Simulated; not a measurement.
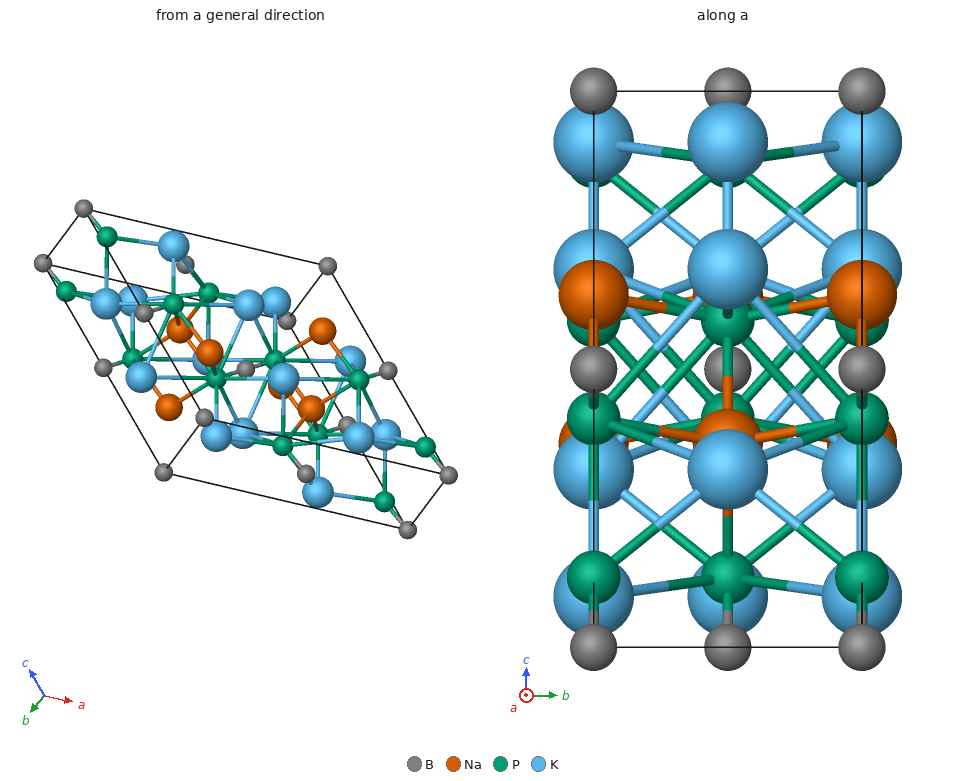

Drawn in the ball-and-stick manner and seen from a general direction and along the a axis. The parallelepiped is the conventional unit cell.

The box has a = 12.51 Å, b = 4.98 Å, c = 12.04 Å, α = 90.00°, β = 120.94°, γ = 90.00°.

Bonds are drawn for B–P up to 2.22 Å, K–P up to 4.03 Å, Na–P up to 3.55 Å (cut-off distances).

### What ratio of elements does the structure have?

K2NaBP2. The cell holds 8 K, 4 Na, 4 B, 8 P, counting shared atoms by their share.

### What lies around B?

Two P in a linear arrangement at about 1.8 Å.

### What is Na bonded to?

Each Na has four P in a distorted tetrahedral arrangement at about 2.9 to 3.0 Å.

### How far does the bonding extend?

With all bonds counted the structure is a three-dimensional framework. Leaving out the bonds to K and Na, what remains is separate BP2 groups.

The model is a structure as deposited in the Crystallography Open Database, scaled to 98.8 % of the listed volume; its atoms and cell weren't optimised. A calculation with the program used it as input.

Cost: the run behind this (12 atoms in its input) needed 3.2 min on one thread (processor not recorded). The program was a development build.
